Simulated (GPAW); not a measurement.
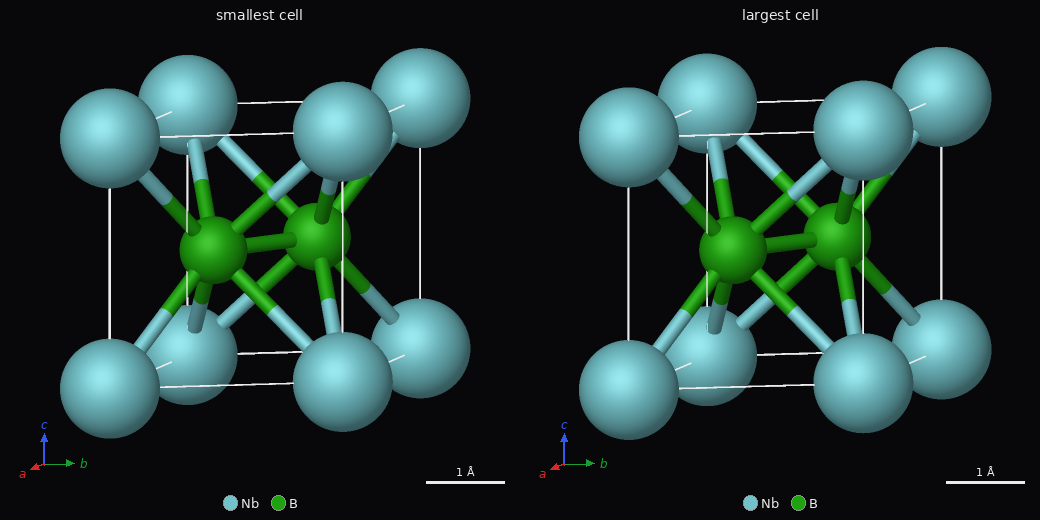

NbB₂, AlB₂ type, space group P6/mmm (No. 191), relaxed (cell and atoms, zero pressure) with four choices of dispersion term on top of PBEsol; the smallest and the largest of the relaxed conventional cells are drawn to one scale (sticks follow a distance rule). The start was a structure as deposited in the Crystallography Open Database.

Alike in all runs: GPAW 26.7.0; functional PBEsol; potentials PAW data sets generated in the run's folder for this functional; cutoff 800 eV; k mesh 7 × 7 × 6 on the run's cell of 3 atoms; occupations fermi-dirac, width 0.05 eV; no spin polarisation; no spin-orbit coupling. All runs are metallic.

| level | volume (Å³/atom) | a (Å) | c (Å) |
| --- | --- | --- | --- |
| D4 | 8.94 | 3.076 | 3.275 |
| none | 9.07 | 3.085 | 3.302 |
| D3(BJ)-ATM | ? | ? | ? |
| D3(BJ) | 8.86 | 3.063 | 3.270 |

Q: What does D3(BJ)-ATM give?

A: Volume 8.91 Å³/atom; a 3.069 Å; c 3.276 Å. That is between D3(BJ) and D4 in volume.

Q: Order the levels by the relaxed volume, smallest first.

A: D3(BJ) (8.86 Å³/atom), D3(BJ)-ATM (8.91 Å³/atom), D4 (8.94 Å³/atom), none (9.07 Å³/atom). Rows within a few tenths of a per cent can't be told apart.

Caveat: the grids may change between steps; pairwise dispersion terms can overbind metals strongly.

Cost: 4 timed runs behind this (inputs of 3 atoms) took 29 to 84 s of wall time each, on one thread of Intel Xeon 6975P-C (Granite Rapids). Of these: PBEsol cell relaxation, 29 s; PBEsol+D3(BJ) cell relaxation, 45 s; PBEsol+D4 cell relaxation, 84 s. The times give a sense of scale, and aren't a controlled comparison. The hosts were shared with other jobs.
